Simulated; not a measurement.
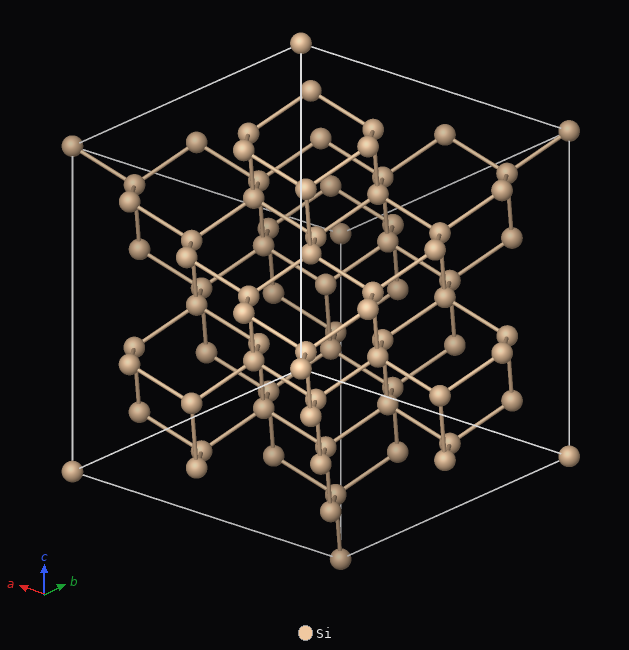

We look at a ball-and-stick model of the crystal from a general direction. Atoms at the boundary of the conventional unit cell (the box) are drawn once for each face, edge or corner they touch.

Unit-cell dimensions: a = 10.94 Å, b = 10.94 Å, c = 10.94 Å, α = 90.00°, β = 90.00°, γ = 90.00°.

Treated as bonds: Si–Si up to 2.58 Å (cut-off distances).

The composition is Si.

Q: Which of the Bravais lattices applies?

A: Face-centred cubic.

Q: What kind of network do the bonds form?

A: The bonds build a three-dimensional framework.

The initial geometry was a structure listed in the Materials Project, repeated into a supercell with a point defect put in. The atoms were relaxed in a fixed cell with DFT PBE, scalar-relativistic, plane waves, PAW.

Time and hardware: the PBE relaxation behind this (15 atoms in its input) needed 6.6 s on 8 threads of Intel Xeon at 2.5 GHz (Skylake/Cascade Lake), with a peak memory of 0.63 GiB. The host was shared, so the time is rough. The program was a development build.
